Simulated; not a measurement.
## Two runs on Ir

System: Ir (1 atom in the cell).
Method of run A: DFT PBEsol, scalar-relativistic, plane waves, PAW, no spin polarisation.

The structure derives from an entry of the Crystallography Open Database. Text and figures count atoms from 1; the logs count them from 0 in places.

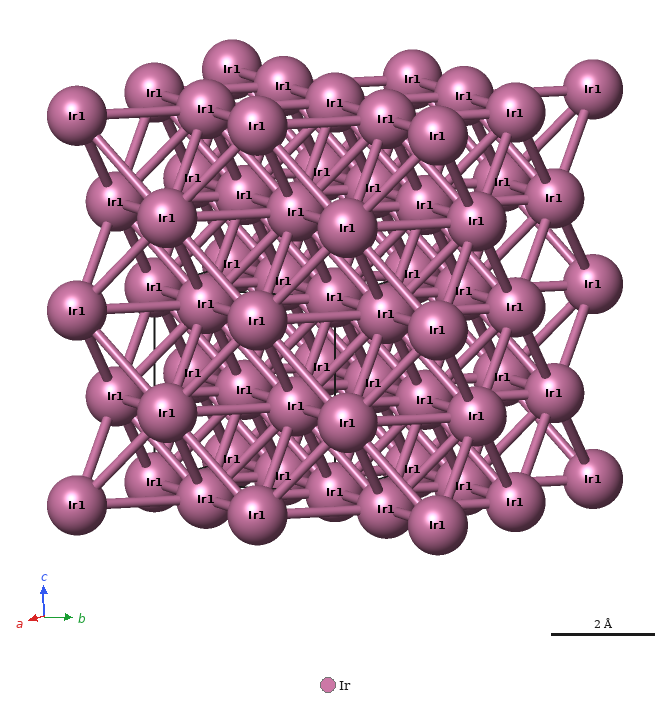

Fig. 1: The input geometry (ball-and-stick view of the cell 4 times as large as that of the calculation, set on its symmetry axes, repeated 2 × 2 × 2, seen slightly off an axis; atoms are numbered from 1 in the order of the input). An atom can appear more than once, as a periodic image. Near neighbours in the periodic cell (some may lie outside the picture): Ir has 12 Ir at 2.71 Å.

**Input, run A**
```yaml
crystal:
  lattice:
    - [2.7083818999, 0.0, 0.0]
    - [-1.35419095, 2.3455275285, 0.0]
    - [1.35419095, 0.7818425095, 2.2113845611]
  atoms:
    - { symbol: Ir, position: [0.0, 0.0, 0.0] }
basis:
  ecutwfc: 420
kpoints:
  mp_grid: { grid: [15, 15, 15] }
hamiltonian:
  xc: pbesol
scf:
  occupations: { method: gaussian, width: 0.1 }
output:
  forces: true
  stress: true
  eigenvalues: true
```

Command:
```bash
dft run input.yaml --threads 2 --pin off --max-ram 5120MiB --backend cpu --events-out ev --progress --plain --runs-dir out
```

Hardware: 2 threads of Arm Neoverse V1, 24 GiB of memory available, shared host.

**Output, shortened to warnings, some set-up lines, iterations and results (run A)**
```
Basis set: ecut = 420 eV, 283 PW (Γ), exchange–correlation on 40×40×40 points (8 copies of the dense FFT grid, shifted against one another)
Symmetry: 48 space group operations
k-points: 120 of 3375
Initial density: superposition of atomic densities (neutral atoms: chi_scale 0, normalization atom), corrected by the library's trained network
[...]
SCF iter   1: F=—  HF=-11799.043214 eV  |F-HF|=—  |Δ(HF+E_count)|=         —  Δρ=5.61e-3  dr2=1.94e-3  ethr=1.77e-3  ⟨swp⟩=5.0  Hψ=7871  notcnv=0
SCF iter   2: F=—  HF=-11799.042698 eV  |F-HF|=—  |Δ(HF+E_count)|=   5.16e-4  Δρ=2.30e-3  dr2=1.10e-4  ethr=1.14e-5  ⟨swp⟩=2.4  Hψ=3235  notcnv=0
SCF iter   3: F=—  HF=-11799.042819 eV  |F-HF|=—  |Δ(HF+E_count)|=   1.20e-4  Δρ=1.00e-3  dr2=2.02e-5  ethr=6.48e-7  ⟨swp⟩=1.1  Hψ=1536  notcnv=0
SCF iter   4: F=—  HF=-11799.042845 eV  |F-HF|=—  |Δ(HF+E_count)|=   2.61e-5  Δρ=4.05e-5  dr2=6.85e-8  ethr=1.19e-7  ⟨swp⟩=2.1  Hψ=2048  notcnv=0
SCF iter   5: F=-11799.042845 eV  HF=-11799.042845 eV  |F-HF|=2.01e-9  |Δ(HF+E_count)|=   2.53e-8  Δρ=4.54e-6  dr2=2.70e-9  ethr=4.03e-10  ⟨swp⟩=2.7  Hψ=2535  notcnv=0
SCF iter   6: F=-11799.042845 eV  HF=-11799.042845 eV  |F-HF|=0.00e0  |Δ(HF+E_count)|=  9.24e-10  Δρ=4.34e-7  dr2=7.36e-12  ethr=1.59e-11  ⟨swp⟩=2.8  Hψ=4905  notcnv=0
SCF 1 converged in 6 iterations: F = -11799.042845 eV  dr2 = 7.36e-12
SCF converged after 6 iterations
Free energy (F): -11799.042845 eV
Harris-Foulkes:  -11799.042845 eV  (|F-HF|=0.00e0)
Internal energy: -11799.037731 eV  (E = F + TS)
E sigma→0 (E₀):  -11799.040288 eV
Entropy (-TS):   -0.005114 eV (-5.114 meV/atom)
Fermi energy:    25.943717 eV
--- Per-component energies (eV) ---
  E_band       = -82.183988
  E_kinetic    = 623.470337
  E_local      = -1057.924421  (includes V_loc(G=0)·N_el)
  E_nonlocal   = 75.793683
  E_hartree    = 405.453091
  E_xc         = -266.681866
  E_vxc        = -299.937811  (∫ρ·V_xc dr)
  E_paw        = -9088.716178  (= ΣΔE_a)
  E_vpaw       = -234.492079  (= ΣTr[D̂ρ^β])
  E_aug_tail   = 0.000051  (compensation charges beyond the density's cutoff)
  E_ewald      = -2490.697711
  E_core_change = 0.265285  (= ΣΔE_core)
  E_smearing   = -0.005114  (= −TS)
  E_closure    = 0.000000  (closes the sum)
  Σ components = -11799.042845   (vs F -11799.042845, Δ=0.00e0)
--- Forces (eV/Å), atoms counted from 1 ---
  atom   1  Ir     0.00000000     0.00000000     0.00000000
  max |Σ_I F_I| component: 1.75e-32 eV/Å
--- Stress (GPa, compression-positive) ---
       -0.087092      -0.000000       0.000000
       -0.000000      -0.087092      -0.000000
        0.000000      -0.000000      -0.087092
  P = ⅓ Tr σ = -0.0871 GPa (-0.871 kbar)
```

For run B the input was changed thus:
```diff
+  hubbard: { sites: [{ species: Ir, l: d, u_eff: 4.0 }], double_counting: fll }
+  mixing: { algorithm: msr1, beta: 0.3 }
```

Predict how the results change.

The total energies belong to different models, so their difference says nothing on which is more stable or more accurate. The pressure goes from −0.09 to −1.44 GPa. The SCF takes 7 iterations against 6. The two runs start from different initial densities, which also moves the count.

**Output, shortened to warnings, some set-up lines, iterations and results (run B)**
```
Basis set: ecut = 420 eV, 283 PW (Γ), exchange–correlation on 40×40×40 points (8 copies of the dense FFT grid, shifted against one another)
Symmetry: 48 space group operations
k-points: 120 of 3375
Initial density: superposition of atomic densities (chi_scale 0.1, normalization cell)
[...]
SCF iter   1: F=—  HF=-11795.609120 eV  |F-HF|=—  |Δ(HF+E_count)|=         —  Δρ=4.42e-2  dr2=1.80e-1  ethr=1.04e-3  ⟨swp⟩=1.0  Hψ=10103  notcnv=0
SCF iter   2: F=—  HF=-11795.652524 eV  |F-HF|=—  |Δ(HF+E_count)|=   4.34e-2  Δρ=2.54e-2  dr2=3.14e-2  ethr=1.04e-3  ⟨swp⟩=3.0  Hψ=2569  notcnv=0
SCF iter   3: F=—  HF=-11795.747232 eV  |F-HF|=—  |Δ(HF+E_count)|=   9.47e-2  Δρ=9.22e-3  dr2=2.05e-3  ethr=1.84e-4  ⟨swp⟩=1.8  Hψ=2058  notcnv=0
SCF iter   4: F=—  HF=-11795.759797 eV  |F-HF|=—  |Δ(HF+E_count)|=   1.26e-2  Δρ=2.17e-3  dr2=1.48e-4  ethr=1.20e-5  ⟨swp⟩=1.0  Hψ=2298  notcnv=0
SCF iter   5: F=—  HF=-11795.760238 eV  |F-HF|=—  |Δ(HF+E_count)|=   4.40e-4  Δρ=2.12e-4  dr2=3.26e-6  ethr=8.70e-7  ⟨swp⟩=2.0  Hψ=2546  notcnv=0
SCF iter   6: F=—  HF=-11795.760239 eV  |F-HF|=—  |Δ(HF+E_count)|=   1.18e-6  Δρ=1.88e-5  dr2=2.87e-8  ethr=5.88e-10  ⟨swp⟩=4.2  Hψ=6717  notcnv=0
SCF iter   7: F=-11795.760239 eV  HF=-11795.760239 eV  |F-HF|=3.64e-12  |Δ(HF+E_count)|=  7.93e-10  Δρ=3.92e-7  dr2=4.46e-12  ethr=1.69e-10  ⟨swp⟩=1.8  Hψ=4778  notcnv=0
SCF 1 converged in 7 iterations: F = -11795.760239 eV  dr2 = 4.46e-12
SCF converged after 7 iterations
Free energy (F): -11795.760239 eV
Harris-Foulkes:  -11795.760239 eV  (|F-HF|=3.64e-12)
Internal energy: -11795.756308 eV  (E = F + TS)
E sigma→0 (E₀):  -11795.758273 eV
Entropy (-TS):   -0.003931 eV (-3.931 meV/atom)
Fermi energy:    24.943479 eV
--- Per-component energies (eV) ---
  E_band       = -88.542860
  E_kinetic    = 625.464802
  E_local      = -1063.070435  (includes V_loc(G=0)·N_el)
  E_nonlocal   = 76.450596
  E_hartree    = 408.660903
  E_xc         = -266.858057
  E_vxc        = -300.159708  (∫ρ·V_xc dr)
  E_hubbard    = 3.203746  (on-site DFT+U / exact-exchange correction)
  E_vhub       = -9.456524  (the Hubbard potential's part of the band-sum identity)
  E_paw        = -9089.175489  (= ΣΔE_a)
  E_vpaw       = -235.093486  (= ΣTr[D̂ρ^β])
  E_aug_tail   = 0.000051  (compensation charges beyond the density's cutoff)
  E_ewald      = -2490.697711
  E_core_change = 0.265285  (= ΣΔE_core)
  E_smearing   = -0.003931  (= −TS)
  E_closure    = 0.000000  (closes the sum)
  Σ components = -11795.760239   (vs F -11795.760239, Δ=0.00e0)
--- Forces (eV/Å), atoms counted from 1 ---
  atom   1  Ir    -0.00000000    -0.00000000     0.00000000
  max |Σ_I F_I| component: 1.75e-32 eV/Å
--- Stress (GPa, compression-positive) ---
       -1.440378      -0.000000       0.000000
       -0.000000      -1.440378      -0.000000
        0.000000      -0.000000      -1.440378
  P = ⅓ Tr σ = -1.4404 GPa (-14.404 kbar)
Occupation matrices written to [file]
```

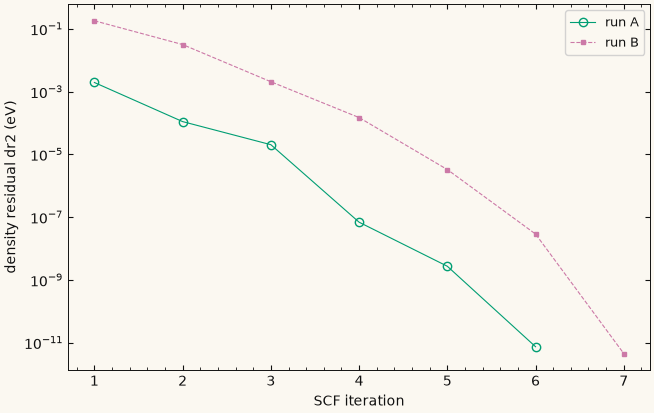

Fig. 2: Convergence of the two runs: density residual dr2 against the SCF iteration. Run A takes 6 iterations in all, and run B takes 7.

**The two runs side by side**

```csv
quantity,run A,run B
outcome,converged,converged
free energy per atom (eV),−11799.0428,−11795.7602
"energy per atom, smearing taken to zero (eV)",−11799.0403,−11795.7583
gap on the mesh (eV),0.00,0.00
pressure (GPa),−0.09,−1.44
largest force (eV/Å),0.000,0.000
SCF iterations,6,7
irreducible k-points,120,120
plane waves at Γ,283,283
wall time (shared host),0.86 s,1.8 s
```

For both runs: Spin–orbit coupling is left out, which matters for Ir.
